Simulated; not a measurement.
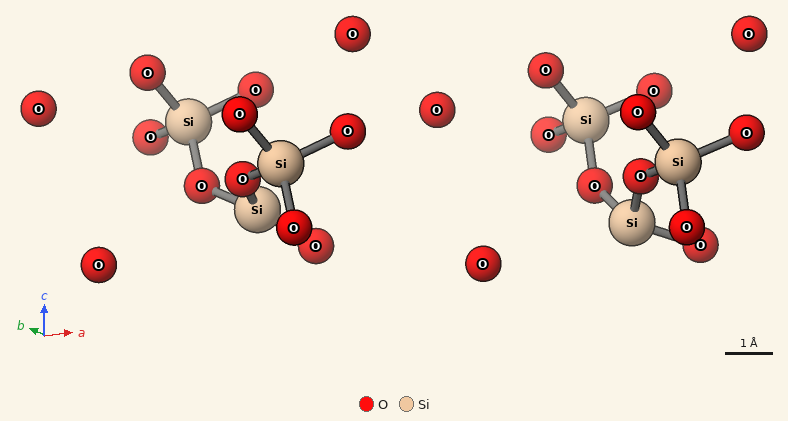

Two geometries of a slab of composition SiO$_{2}$ (cut from the I-42d phase), drawn at one scale. One is the start of a relaxation, the other its converged end. Style: ball-and-stick. Shown: the atoms within 5.0 Å of the atom that moves most (axes of the 2 × 2 repeat of the cell, outlined in the plane, without the vacuum (origin shifted)), slightly off an axis.

The calculation used DFT PBE, scalar-relativistic, plane waves, PAW. Set-up: plane-wave cutoff 420 eV; k-point mesh 5 × 5 × 1; occupations gaussian; smearing width 0.05 eV; no spin polarisation; dipole correction; atoms relaxed in a fixed cell; force threshold 0.02 eV/Å; at most 60 steps.

Which one is relaxed?

Answer. The left one is the relaxed one. Case: (1 1 0) slab, atoms relaxed. The slab is the (1 1 0) face of SiO2. The largest moves relative to the structure's centre, 0.52 Å, are those of Si atoms. Largest moves by element: Si 0.52 Å, O 0.20 Å. The lattice vectors keep their values. Some distances before and after: O–Si 1.626 → 1.523 Å. Bond angles that change, for instance: O–Si–O 110.9° → 128.1°, O–Si–O 108.8° → 125.8°, Si–O–Si 146.9° → 134.6°. Over 7 accepted moves (8 points after the start) the energy falls by 2.413 eV per cell of the calculation. Largest force component: 5.4 eV/Å at the start, 0.014 eV/Å at the end. 1 step only repeated the SCF at the same geometry.

The PBE relaxation behind this (24 atoms in its input) needed 8.6 min on 2 threads of Arm Neoverse V2, with a peak memory of 1.4 GiB. The command was `dft run input.yaml --threads 2 --pin off --max-ram 5120MiB --backend cpu --events-out ev --progress --plain --runs-dir out`. The host was shared, and the program was a development build.
